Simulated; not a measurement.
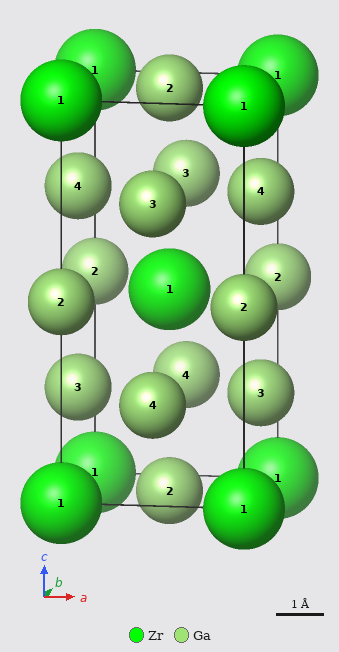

Reference structure: a symmetric starting cell of ZrGa₃. The picture is a spheres-only view of the conventional cell (2 times the calculation's cell), seen slightly off an axis. Lengths and directions refer to the drawn axes.

All numbers below come from an electronic-structure code, DFT PBEsol, scalar-relativistic, plane waves, PAW. (plane-wave cutoff 420 eV; k-point mesh 14 × 14 × 14; occupations gaussian; smearing width 0.1 eV; no spin polarisation)

Change: The cell is strained by −2.5 % along c and −4.0 % across it (volume −10.2 %), the atoms keeping their fractional coordinates. No relaxation follows. The starting cell wasn't computed here and needn't be at equilibrium, so pressure and forces aren't due to the change alone.

The input:
```yaml
crystal:
  lattice:
    - [-1.905385075, 1.905385075, 4.253859925]
    - [1.905385075, -1.905385075, 4.253859925]
    - [1.905385075, 1.905385075, -4.253859925]
  atoms:
    - { symbol: Zr, position: [0.0, 0.0, 0.0] }
    - { symbol: Ga, position: [0.5, 0.5, 0.0] }
    - { symbol: Ga, position: [0.75, 0.25, 0.5] }
    - { symbol: Ga, position: [0.25, 0.75, 0.5] }
basis:
  ecutwfc: 420
kpoints:
  mp_grid: { grid: [14, 14, 14] }
hamiltonian:
  xc: pbesol
scf:
  occupations: { method: gaussian, width: 0.1 }
output:
  forces: true
  stress: true
  eigenvalues: true
  write_density: true
  write_potential: true
  elf: true
  volumetric_format: npy
```

Launched with:
```bash
dft run input.yaml --threads 1 --pin off --max-ram 1331MiB --backend cpu --events-out ev --progress --plain --runs-dir out
```

**What is the effect?**

The pressure is 11.5 GPa (not all of it need come from the change, since the unchanged cell can be under pressure at this level too). The principal stresses (compression positive) are 16.9 GPa along c and 8.7 GPa across it. All forces vanish by symmetry. Some distances before and after: Ga–Zr 2.808 → 2.695 Å, Ga–Ga 2.808 → 2.695 Å, Ga–Ga 2.950 → 2.856 Å, Ga–Zr 2.950 → 2.856 Å. The space group stays I4/mmm (No. 139).

The changed structure in the same view:

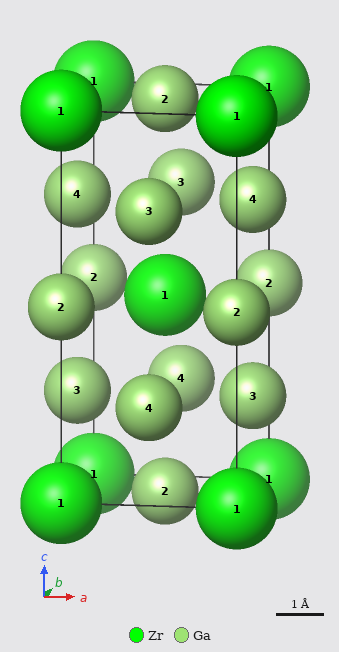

Run time: the PBEsol single point behind this (4 atoms in its input) took 73 s of wall time on one thread (processor not recorded). The program was a development build.
